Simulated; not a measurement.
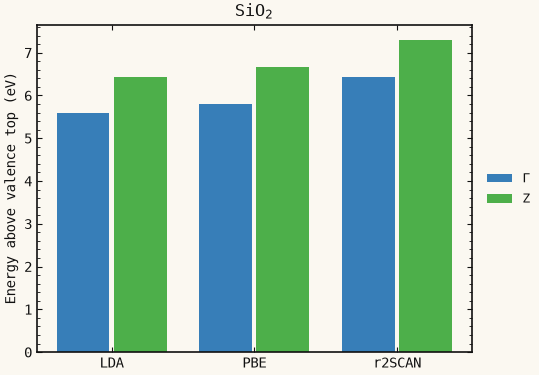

Lowest conduction level at each named k point, counted from the valence-band top at Γ, by several methods on one cell of SiO$_{2}$, space group Ama2 (No. 40), 12 atoms in the primitive cell; a = 8.28 Å, b = 5.06 Å, c = 5.06 Å, α = 121.21°, β = 90.00°, γ = 90.00°. All runs are without spin-orbit coupling and carry no moments. In reduced coordinates of the cell that was run, Z is (0.5, 0, 0). The cell is at 4 GPa in PBE.

> Does r2SCAN shift these levels rigidly from PBE?

The shifts are +0.62 eV at Γ and +0.63 eV at Z: a spread of 0.01 eV on a mean of 0.62 eV, so one shift describes them well.

> How do the methods rank at Γ?

From low to high: LDA 5.58, PBE 5.80, r2SCAN 6.42 eV.

> Do the methods agree on which of these conduction levels is lowest?

Yes: all put it at Γ.

```
method  program  Γ (eV)  Z (eV)
   LDA  unnamed    5.58    6.44
   PBE  unnamed    5.80    6.66
r2SCAN  unnamed    6.42    7.29
```

Settings. LDA: built-in PAW, 4×6×6 k mesh, 420 eV cutoff, Fermi-Dirac smearing of 0.05 eV. PBE: built-in PAW, 6×11×11 k mesh, 420 eV cutoff, Fermi-Dirac smearing of 0.05 eV. r2SCAN: built-in PAW, 4×6×6 k mesh, 500 eV cutoff, Fermi-Dirac smearing of 0.05 eV.

These are three of the 4 methods that were run on this cell. LDA, GGA and most meta-GGA functionals understate gaps. The usual form of SiO2 is α-quartz. LDA and r2SCAN: the PAW data sets were made with another functional.

Wall times with 12 atoms in the input: PBE single point, 46 s; r2SCAN band structure, 63 s; LDA band structure, 64 s. They ran on 4 threads of Arm Neoverse V1. Launch command: `dft run input.yaml --threads 4 --pin off --max-ram 11264MiB --backend cpu --events-out ev --progress --plain --runs-dir out`. The times give a sense of scale, and aren't a controlled comparison. The hosts were shared, so the times are rough. The program was a development build.
